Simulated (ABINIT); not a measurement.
# TiAu (Pm-3m) in ABINIT: band structure with PBEsol

Aim: the band structure of TiAu with PBEsol.

All numbers are computed with ABINIT 10.8.3 (patched build); they aren't measurements. Logs are shortened: lines on timing, memory, paths and dates and some standing lists are left out, and cuts for length are marked. The log counts tension as positive stress, the text compression.

## (1) Starting point

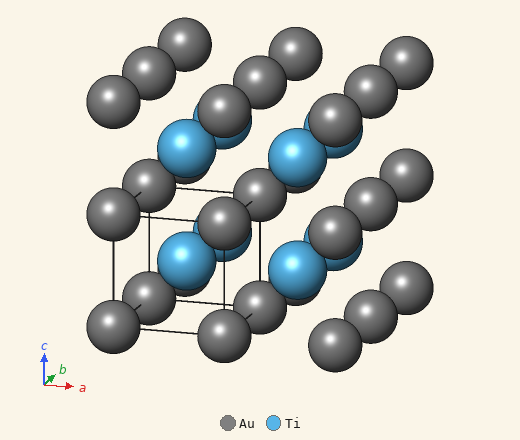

The structure, seen slightly off an axis (gold grey, titanium blue).

Measurements of this composition are mostly on another form, of space group No. 51.

## (2) Band structure, PBEsol

run.abi reads:

```
# Datasets: ground state, then fixed potential
ndtset 2

# Pseudopotentials
pp_dirpath "./"
pseudos "Au.upf, Ti.upf"

# Structure
acell 3*1.0 Angstrom
rprim
     3.2540000000     0.0000000000     0.0000000000
     0.0000000000     3.2540000000     0.0000000000
     0.0000000000     0.0000000000     3.2540000000
ntypat 2
znucl 79 22
natom 2
typat 1 2
xcart
     0.0000000000     0.0000000000     0.0000000000
     3.0745844048     3.0745844048     3.0745844048

# Plane-wave basis
ecut 42.0

# Exchange and correlation
ixc -116133

# Bands and occupations
occopt 3
tsmear 0.05 eV

# SCF cycle
nstep 100

# Output
iomode 3
prtwf 0
prteig 0
prtebands 0
enunit 1
prtden1 1
prtvha1 1
prtvclmb1 1
prtpot1 1
prtelf1 1

# Dataset 1
kptopt1 1
ngkpt1 8 8 8
nshiftk1 1
shiftk1 0.0 0.0 0.0
nband1 20
tolvrs1 1.0e-10

# Dataset 2: bands along G-X-M-G-R-X
iscf2 -2
getden2 1
nband2 26
nbdbuf2 4
tolwfr2 1.0e-11
kptopt2 -5
ndivsm2 6
prteig2 1
kptbounds2
     0.0000000000     0.0000000000     0.0000000000
     0.0000000000     0.5000000000     0.0000000000
     0.5000000000     0.5000000000     0.0000000000
     0.0000000000     0.0000000000     0.0000000000
     0.5000000000     0.5000000000     0.5000000000
     0.0000000000     0.5000000000     0.0000000000
```

Potentials or basis: PseudoDojo NC SR PBEsol v0.4.1 standard.

Launch:

```sh
$ abinit run.abi > log 2>&1
```

run.abo:

```text
.Version 10.8.3 of ABINIT
 DATASET    1 : space group Pm -3 m (#221); Bravais cP (primitive cubic)
================================================================================
 Values of the parameters that define the memory need for DATASET  1.
     intxc =       0    ionmov =       0      iscf =       7    lmnmax =       7
     lnmax =       7     mgfft =      36  mpssoang =       4    mqgrid =    3001
     natom =       2  nloc_mem =       1    nspden =       1   nspinor =       1
    nsppol =       1      nsym =      48    n1xccc =    2501    ntypat =       2
    occopt =       3   xclevel =       2
       mpw =        3050          nfft =       46656          nkpt =          35
================================================================================
================================================================================

 DATASET    2 : space group Pm -3 m (#221); Bravais cP (primitive cubic)
================================================================================
 Values of the parameters that define the memory need for DATASET  2.
     intxc =       0    ionmov =       0      iscf =      -2    lmnmax =       7
     lnmax =       7     mgfft =      36  mpssoang =       4    mqgrid =    3001
     natom =       2  nloc_mem =       1    nspden =       1   nspinor =       1
    nsppol =       1      nsym =      48    n1xccc =    2501    ntypat =       2
    occopt =       3   xclevel =       2
       mpw =        3061          nfft =       46656          nkpt =          39
================================================================================
================================================================================

--------------------------------------------------------------------------------
------------- Echo of variables that govern the present computation ------------
--------------------------------------------------------------------------------
 -outvars: echo values of preprocessed input variables --------
            acell      1.8897261259E+00  1.8897261259E+00  1.8897261259E+00 Bohr
              amu      1.96966540E+02  4.78800000E+01
             ecut      4.20000000E+01 Hartree
           enunit           1
           getden1          0
           getden2          1
             iscf1          7
             iscf2         -2
              ixc     -116133
           jdtset        1    2
           kptopt1          1
           kptopt2         -5
         kptrlatt        8    0    0      0    8    0      0    0    8
          kptrlen1     4.91933505E+01
          kptrlen2     3.00000000E+01
            natom           2
            nband1         20
            nband2         26
           nbdbuf1          0
[... 652 lines left out ...]
- [  5.0000E-01,   5.0000E-01,   5.0000E-01, Ti]
cartesian_forces: null
force_length_stats: {min: null, max: null, mean: null, }
...

 Integrated electronic density in atomic spheres:
 ------------------------------------------------
 Atom  Sphere_radius  Integrated_density
    1        2.00000         15.56492465
    2        2.00000          9.44069570
================================================================================

 ----iterations are completed or convergence reached----

 Mean square residual over all n,k,spin=   46.173E-13; max=  99.635E-13
 reduced coordinates (array xred) for    2 atoms
       0.000000000000      0.000000000000      0.000000000000
       0.500000000000      0.500000000000      0.500000000000

 cartesian coordinates (angstrom) at end:
    1      0.00000000000000     0.00000000000000     0.00000000000000
    2      1.62700000000000     1.62700000000000     1.62700000000000
 length scales=  1.889726125908  1.889726125908  1.889726125908 bohr
              =  1.000000000000  1.000000000000  1.000000000000 angstroms
 Eigenvalues (   eV  ) for nkpt=  39  k points:
 kpt#   1, nband= 26, wtk=  1.00000, kpt=  0.0000  0.0000  0.0000 (reduced coord)
 -94.67334  -45.93358  -45.93358  -45.93358  -45.51019  -21.79468  -21.79468  -21.79468
   3.03479    5.52304    5.52304    7.39419    7.39419    7.39419   12.01876   12.01876
  13.69655   13.69655   13.69655   18.41259   18.41259   18.41259   24.83106   26.32752
  26.32757   28.15602
 kpt#   2, nband= 26, wtk=  1.00000, kpt=  0.0000  0.0833  0.0000 (reduced coord)
 -94.67330  -45.93705  -45.93344  -45.93344  -45.50766  -21.80363  -21.79422  -21.79422
   3.15650    5.55855    5.59362    7.36692    7.36692    7.41228   11.95294   12.03492
  13.51889   13.51889   13.66243   17.78224   18.74915   18.74915   25.18686   26.30234
  26.68417   28.00819
 kpt#   3, nband= 26, wtk=  1.00000, kpt=  0.0000  0.1667  0.0000 (reduced coord)
 -94.67321  -45.94637  -45.93305  -45.93305  -45.50094  -21.82800  -21.79297  -21.79297
   3.50773    5.65900    5.80020    7.29344    7.29344    7.46260   11.76990   12.03624
  13.11206   13.11206   13.56855   16.46337   19.62814   19.62814   25.27363   26.22960
  27.68054   28.54677
 kpt#   4, nband= 26, wtk=  1.00000, kpt=  0.0000  0.2500  0.0000 (reduced coord)
 -94.67308  -45.95871  -45.93252  -45.93252  -45.49213  -21.86112  -21.79125  -21.79125
[... 164 lines left out ...]
 -94.67266  -45.97565  -45.93504  -45.93490  -45.47897  -21.92030  -21.80389  -21.80236
   5.61042    6.31069    6.35331    6.78194    7.30093    8.83496    9.26650   11.43732
  11.91921   12.78489   13.30364   14.37816   21.32816   22.90919   23.46032   23.83771
  27.78289   28.58660
 kpt#  38, nband= 26, wtk=  1.00000, kpt=  0.0625  0.5000  0.0625 (reduced coord)
 -94.67277  -45.98048  -45.93239  -45.93235  -45.47655  -21.92506  -21.79200  -21.79155
   5.35233    6.18244    6.73340    6.94267    7.57439    8.20203    9.31287   11.08485
  11.97524   12.20884   13.21039   14.33275   22.95743   24.01391   24.76708   24.96969
  26.44841   27.46369
 kpt#  39, nband= 26, wtk=  1.00000, kpt=  0.0000  0.5000  0.0000 (reduced coord)
 -94.67281  -45.98228  -45.93145  -45.93145  -45.47558  -21.92683  -21.78782  -21.78782
   5.26561    6.14024    7.00645    7.00645    7.68423    7.83773    9.33608   10.95466
  11.98944   11.98944   13.17126   14.32876   24.61487   24.61487   24.77607   25.85735
  25.94378   26.53441

== END DATASET(S) ==============================================================
================================================================================

 -outvars: echo values of variables after computation  --------
            acell      1.8897261259E+00  1.8897261259E+00  1.8897261259E+00 Bohr
           etotal1    -2.0674790145E+02
            fcart1    -0.0000000000E+00 -0.0000000000E+00 -0.0000000000E+00
                      -0.0000000000E+00 -0.0000000000E+00 -0.0000000000E+00
            rprim      3.2540000000E+00  0.0000000000E+00  0.0000000000E+00
                       0.0000000000E+00  3.2540000000E+00  0.0000000000E+00
                       0.0000000000E+00  0.0000000000E+00  3.2540000000E+00
           strten1     1.7410156027E-04  1.7410156027E-04  1.7410156027E-04
                       0.0000000000E+00  0.0000000000E+00  0.0000000000E+00
           xangst      0.0000000000E+00  0.0000000000E+00  0.0000000000E+00
                       1.6270000000E+00  1.6270000000E+00  1.6270000000E+00
             xred      0.0000000000E+00  0.0000000000E+00  0.0000000000E+00
                       5.0000000000E-01  5.0000000000E-01  5.0000000000E-01
 Calculation completed.
```

Run time: 86 s. Hardware: 1 thread of AMD EPYC 7R43 (Zen 3), shared host; peak memory 0.11 GiB.

Results:

| Property | Result |
| --- | --- |
| Free energy | -5625.8970 eV |
| Pressure | -5.1 GPa |
| Band gap on the k mesh | none (metal or under the smearing width) |
| Valence electrons inside the program's atomic spheres | Au 15.56; Ti 9.44 |

Levels at the corners of the path, in eV from the Fermi level:
| point | band 12 | band 13 | band 14 | band 15 | band 16 | band 17 | band 18 | band 19 | band 20 | band 21 |
| --- | --- | --- | --- | --- | --- | --- | --- | --- | --- | --- |
| Γ | -4.37 | -4.37 | -4.37 | 0.25 | 0.25 | 1.93 | 1.93 | 1.93 | 6.65 | 6.65 |
| X | -4.76 | -4.08 | -3.93 | -2.43 | -0.81 | 0.22 | 0.22 | 1.41 | 2.56 | 12.85 |
| M | -5.19 | -3.34 | -2.10 | -0.37 | -0.37 | 0.68 | 1.91 | 1.91 | 2.13 | 4.95 |
| Γ | -4.37 | -4.37 | -4.37 | 0.25 | 0.25 | 1.93 | 1.93 | 1.93 | 6.65 | 6.65 |
| R | -3.30 | -3.30 | -1.94 | -1.94 | -1.94 | 2.18 | 2.18 | 2.27 | 7.50 | 7.50 |
| X | -4.76 | -4.08 | -3.93 | -2.43 | -0.81 | 0.22 | 0.22 | 1.41 | 2.56 | 12.85 |

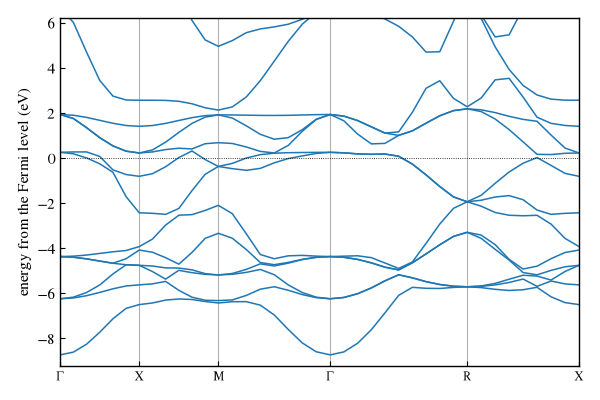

Bands along the path. Deeper bands lie below the picture.

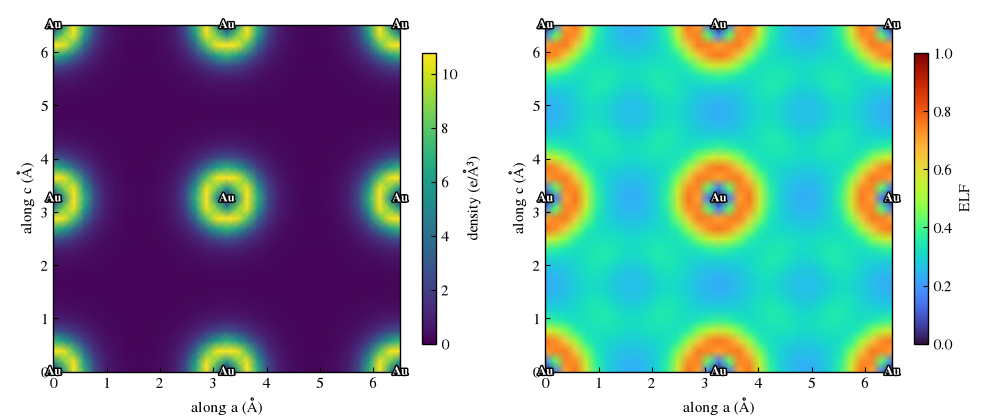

Density (left) and ELF (right) in the ac plane at y = 0.000 (fractional), which holds Au. Only atoms in the plane are labelled. Both are smooth pseudo-fields of the valence electrons: close to the nuclei they are not physical.

Caveat: spin-orbit coupling is left out, which moves the levels of the heavy elements.

## (3) The reference run

An earlier run on the cell as given: functional PBEsol; potentials or basis PseudoDojo NC SR PBEsol v0.4.1 standard; cutoff 1143 eV; k mesh 8 × 8 × 8; occupations fermi-dirac, width 0.05 eV; no spin polarisation.

* Pressure: -5.1 GPa
* Band gap on the k mesh: none (metal or under the smearing width)
* Valence electrons inside the program's atomic spheres: Au 15.56; Ti 9.44
